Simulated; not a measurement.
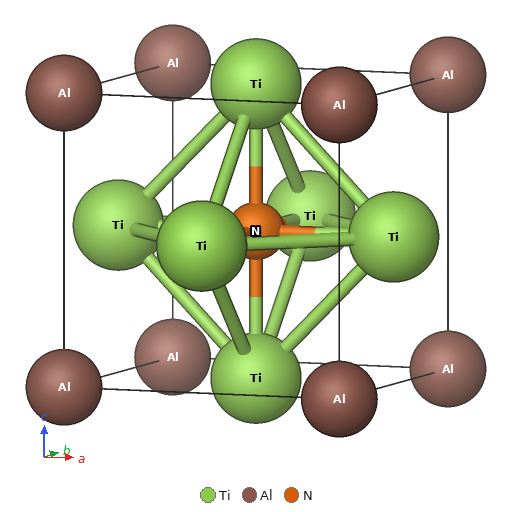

System: Ti₃AlN, space group Pm-3m (No. 221). The picture shows the conventional cell.

Structure:
```xyz
5
Lattice="4.1170 0.0000 0.0000 0.0000 4.1170 0.0000 0.0000 0.0000 4.1170" Properties=species:S:1:pos:R:3 pbc="T T T"
Ti    2.0585    0.0000    2.0585
Ti    2.0585    2.0585    0.0000
Ti    0.0000    2.0585    2.0585
Al    0.0000    0.0000    0.0000
N     2.0585    2.0585    2.0585
```

Computed with an electronic-structure code: volume and cell lengths of one structure relaxed by several density functionals; plane waves with PAW datasets, Γ-centred k mesh. All runs: no spin polarisation.

```
       setting     value
   occupations  Gaussian
smearing width    0.1 eV
```

The space group named is that of the starting cell.

What does the calculation give for the volume by functional? The cases: PBE+D3(BJ); PBEsol; PBE.

PBE+D3(BJ) gives 13.564 Å³/atom, PBEsol 13.643 Å³/atom and PBE 14.055 Å³/atom.

| functional | volume (Å³/atom) |
| --- | --- |
| PBE+D3(BJ) | 13.564 |
| PBEsol | 13.643 |
| PBE | 14.055 |

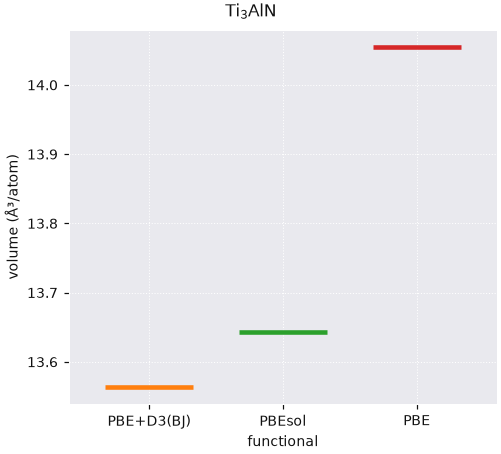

Timing: 3 of the runs behind this (inputs of 5 atoms) needed 20 to 34 s of wall time each, on one thread of Intel Xeon 6975P-C (Granite Rapids) or Intel Xeon Platinum 8259CL (Skylake/Cascade Lake). The hosts were shared, so the times are rough. The program was a development build.
